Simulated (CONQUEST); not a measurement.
# A series of single points on ScTe

System: ScTe (P6₃/mmc, 8 atoms in the cell).
Method: Kohn-Sham DFT of a periodic cell, PBE, PseudoDojo NC PBE, no spin polarisation (CONQUEST 1.3).

The 7 runs differ only in the geometry, by an even scaling of the cell at fixed fractional positions. The structure derives from an entry of the Crystallography Open Database.

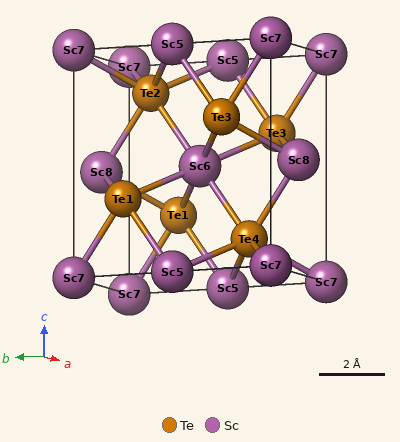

Figure 1. The structure of run 4 (ball-and-stick view of the cell of the calculation, seen at an oblique angle; atoms are numbered from 1 in the order of the input).

## Input of run 4
```
IO.Title ScTe
IO.Coordinates coords.dat
IO.FractionalAtomicCoords T
IO.Iprint 2
IO.Iprint_init 1
General.NumberOfSpecies 2
General.PseudopotentialType hamann
AtomMove.TypeOfRun static
AtomMove.FullStress T
Grid.PointsAlongX 48
Grid.PointsAlongY 72
Grid.PointsAlongZ 80
DM.SolutionMethod diagon
Diag.MPMesh T
Diag.GammaCentred T
Diag.MPMeshX 7
Diag.MPMeshY 4
Diag.MPMeshZ 4
Diag.kT 0.00183747
minE.SCTolerance 1e-6
SC.MaxIters 100
IO.AtomChargeOutput T
%block ChemicalSpeciesLabel
1 127.600 Te
2 44.960 Sc
%endblock
```

Command:
```bash
OMP_NUM_THREADS=1 Conquest
```

Lattice vectors (Å) and fractional positions of run 4:
```
   4.122000    0.000000    0.000000
   0.000000    6.735000    0.000000
   0.000000    0.000000    7.139513
Te  0.000000  0.750000  0.333333
Te  0.500000  0.750000  0.833333
Te  0.000000  0.250000  0.666667
Te  0.500000  0.250000  0.166667
Sc  0.000000  0.500000  0.000000
Sc  0.500000  0.500000  0.500000
Sc  0.000000  0.000000  0.000000
Sc  0.500000  0.000000  0.500000
```

Run 6 has the same physical settings and fractional positions; its lattice vectors (Å) are:
```
   4.176243    0.000000    0.000000
   0.000000    6.823629    0.000000
   0.000000    0.000000    7.233465
```

## Results, with one run withheld

| run | volume per atom (Å³) | free energy per atom, from the lowest run given (meV) | pressure (GPa) |
| --- | --- | --- | --- |
| 1 | 23.289 | 68.96 | 9.11 |
| 2 | 23.785 | 43.87 | 7.21 |
| 3 | 24.280 | 24.91 | 5.11 |
| 4 | 24.776 | 12.00 | 3.42 |
| 5 | 25.271 | 3.71 | 2.00 |
| 6 | 25.767 | ? | ? |
| 7 | 26.262 | 0.00 | −0.82 |

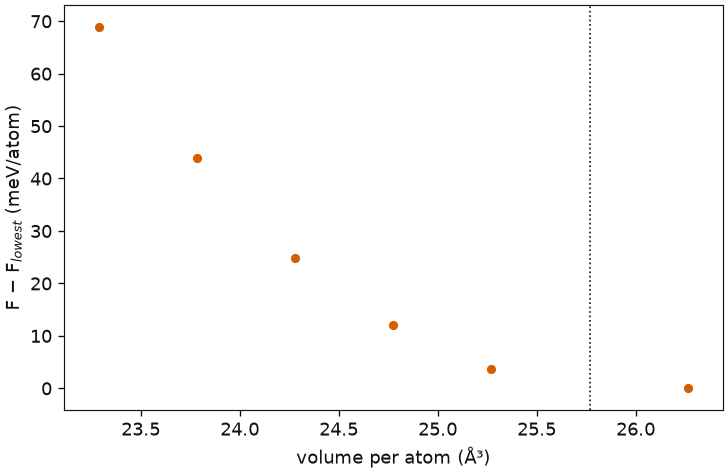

Figure 2. Free energy per atom of the runs given; the dotted line marks run 6.

Fit the runs given and predict run 6.

A cubic polynomial in V^(−2/3) (the Birch–Murnaghan form), fitted to the 6 runs given, misses them by at most 0.13 meV per atom. With x = V^(−2/3) − 0.11829 Å⁻², it reads F = 16.469 + 7897.3 x + 9.4776e+05 x² + 6.434e+06 x³ (meV per atom). At run 6 it gives −0.06 meV per atom, and the run itself gives −0.32. The slope of the fit gives a pressure −dF/dV of 0.58 GPa there, and the run prints 0.60 GPa. The fit has its minimum at 26.004 Å³ per atom, where V d²F/dV² gives 61.4 GPa. Cell shape and fractional positions are held, so this is the stiffness under even scaling; the relaxed bulk modulus wasn't computed.

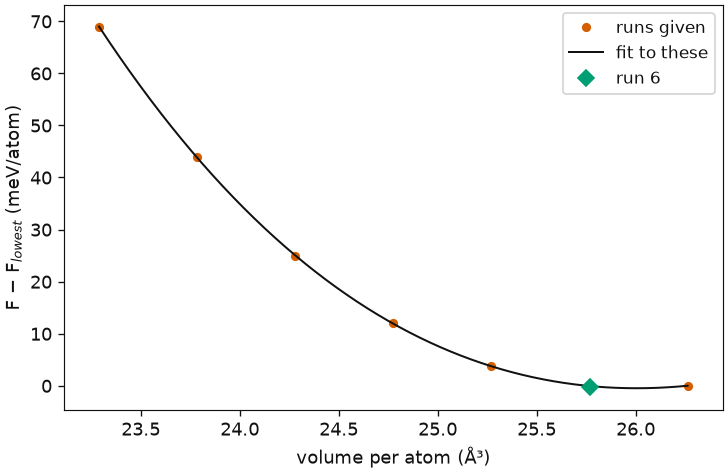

Figure 3. The fit and the withheld run.

## Some lines of the output (run 6)
```
[...]
          DFT Total Energy                 :      -613.278453818146772 Ha
          Free Energy (E-TS)               :      -613.281036437714647 Ha
          DFT Total Energy                 :      -613.278770937493391 Ha
          Free Energy (E-TS)               :      -613.280845472449755 Ha
          DFT Total Energy                 :      -613.279272369492446 Ha
          Free Energy (E-TS)               :      -613.280846133487785 Ha
          DFT Total Energy                 :      -613.279306210174354 Ha
          Free Energy (E-TS)               :      -613.280846138068227 Ha
          DFT Total Energy                 :      -613.279305004460866 Ha
          Free Energy (E-TS)               :      -613.280846124843720 Ha
          DFT Total Energy                 :      -613.279305441808219 Ha
      | Free Energy as E-TS      =      -613.280846124843720 Ha
      |* DFT total energy        =      -613.279305441808219 Ha
    force: Average pressure:      0.60105271 GPa
```

Notes: With a small basis of atomic orbitals these values can differ much from converged plane-wave results.

Timing: 7 timed runs behind this (PBE equation of state) took 1.8 to 2 min of wall time each (median 1.9 min), on one thread of Intel Xeon Platinum 8581C (Emerald Rapids). The hosts were shared, so the times are rough.
